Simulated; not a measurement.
The structure in question:

```
CELL_PARAMETERS angstrom
0.00000 0.00000 -2.99543
-4.62895 0.00000 0.00000
0.00000 15.60880 0.00000
ATOMIC_POSITIONS crystal
Al 0.50000 0.58504 0.75572
Al 0.50000 0.41496 0.34844
Al 0.00000 0.08504 0.65624
Al 0.00000 0.91496 0.44792
O 0.50000 0.26735 0.68911
O 0.00000 0.00000 0.55208
O 0.00000 0.23265 0.38131
O 0.00000 0.76735 0.72285
O 0.50000 0.73265 0.41505
O 0.50000 0.50000 0.24428
```

Q: Describe what this structure looks like.

A: Chemical formula Al2O3. It has 10 atoms to the cell (4 Al, 6 O). The numbers of neighbours within bonding distance are Al 3 to 4 (mean 3.8) and O 1 to 3 (mean 2.5). The contacts within bonding distance build Al2O3 layers parallel to (001).

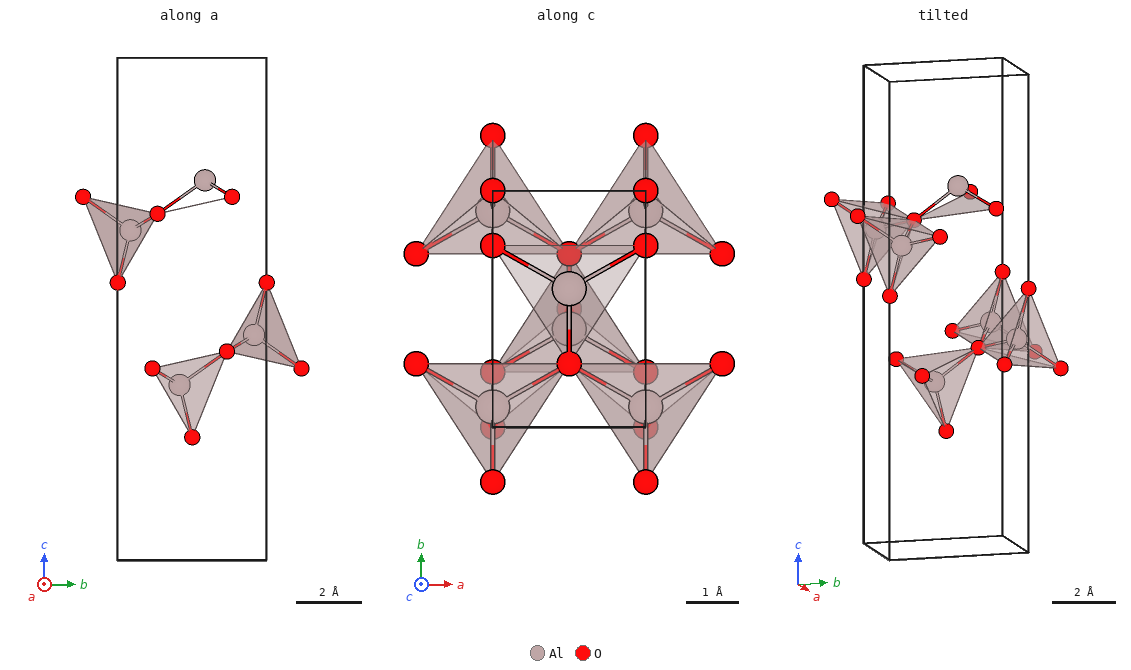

Drawn in the polyhedral manner and seen along the a axis, along the c axis and slightly off an axis. The simulation cell is outlined; an atom on or near a face, edge or corner is repeated at each equivalent position. Some neighbours outside the box are added.

Source of the structure: a structure listed in the Materials Project. The crystal was then opened or pressed together across a cut. A calculation with the program used it as input.

At this level of theory the run's own cell isn't at rest (forces up to 1.2 eV/Å), so its distances can differ from those at equilibrium, the more so the softer the solid.

Cost: the r2SCAN single point behind this (10 atoms in its input) took 58 s (wall time) on 2 threads of Arm Neoverse V2, with a peak memory of 0.84 GiB. The command was `dft run input.yaml --threads 2 --pin off --max-ram 5120MiB --backend cpu --events-out ev --progress --plain --runs-dir out`. The host was shared, and the program was a development build.
